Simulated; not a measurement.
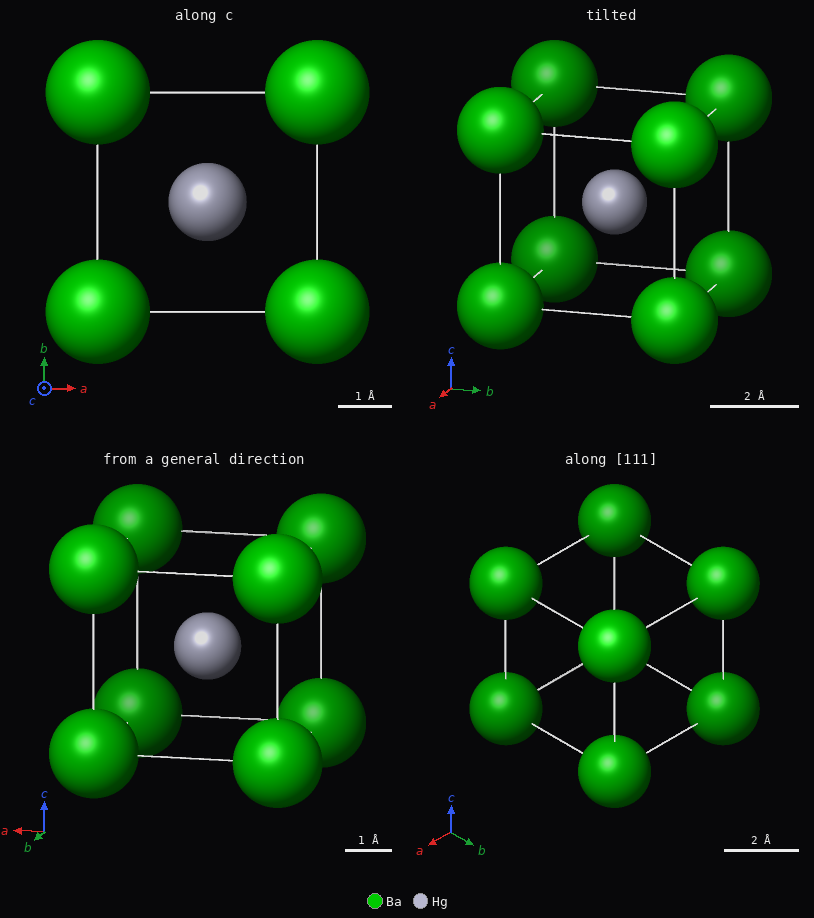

Drawn in the spheres-only manner and seen along the c axis, slightly off an axis, from a general direction and along [111]. The lines enclose the conventional unit cell; boundary atoms appear with their images.

> Count the atoms and give the formula.

BaHg. The cell holds 1 Ba, 1 Hg, counting shared atoms by their share.

> Lattice type?

Primitive cubic.

> Space group?

Pm-3m (No. 221), with Ba on 1a and Hg on 1b.

> Structure type?

Caesium chloride (CsCl, B2) type.

Provenance: a structure listed in the Materials Project. Earlier steps of the study may have refined or changed the cell and positions. It went into a calculation with the program.

The PBE single point behind this (2 atoms in its input) took 5.3 s (wall time) on 2 threads (processor not recorded). The program was a development build.
